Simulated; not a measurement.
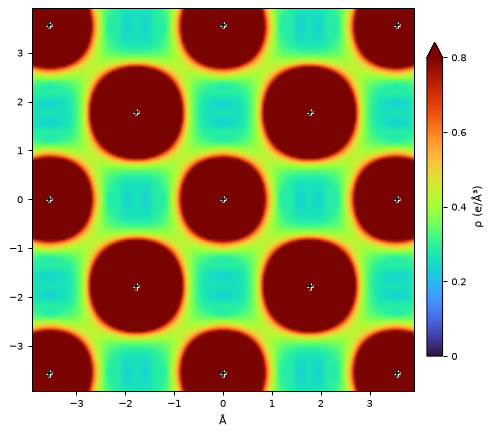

The valence charge density (pseudo) on a plane through atoms (crosses mark nuclei in the plane).

Method: DFT r2SCAN, scalar-relativistic, plane waves, PAW.

Candidates:
A. Co3W, a = 3.56 Å, b = 3.56 Å, c = 11.69 Å, α = 90.00°, β = 90.00°, γ = 90.00°. Space group P4mm; a cell that goes back to a database of computed crystals (as listed there, or changed since), not necessarily the ambient phase; not relaxed (largest force 2.0 eV/Å); computed pressure about −5 GPa in this cell; the program warned that a starting moment wasn't kept; spin-polarised.
B. Nb2O5, a = 12.89 Å, b = 3.82 Å, c = 3.98 Å, α = 90.00°, β = 90.70°, γ = 90.00°. Space group C2/m; a cell that goes back to a database of computed crystals (as listed there, or changed since), not necessarily the ambient phase.
C. GaN, a = 3.18 Å, b = 3.18 Å, c = 5.18 Å, α = 90.00°, β = 90.00°, γ = 120.00°. Space group P6₃mc.

### Which candidate gave the map?

Candidate A: Co3W on the (001) plane of the conventional cell, which holds Co and W. Co–W (2.52 Å): the density is about 0.43 e/Å³ at the midpoint.

Wall time of the runs: r2SCAN cell relaxation (2 runs, 4 to 7 atoms), 79 s to 1.8 min each on 1 to 2 threads; r2SCAN single point (12 atoms), 12 min on 2 threads. They ran on various AMD EPYC and Arm Neoverse processors. The times give a sense of scale, and aren't a controlled comparison. The hosts were shared with other jobs. The program was a development build.
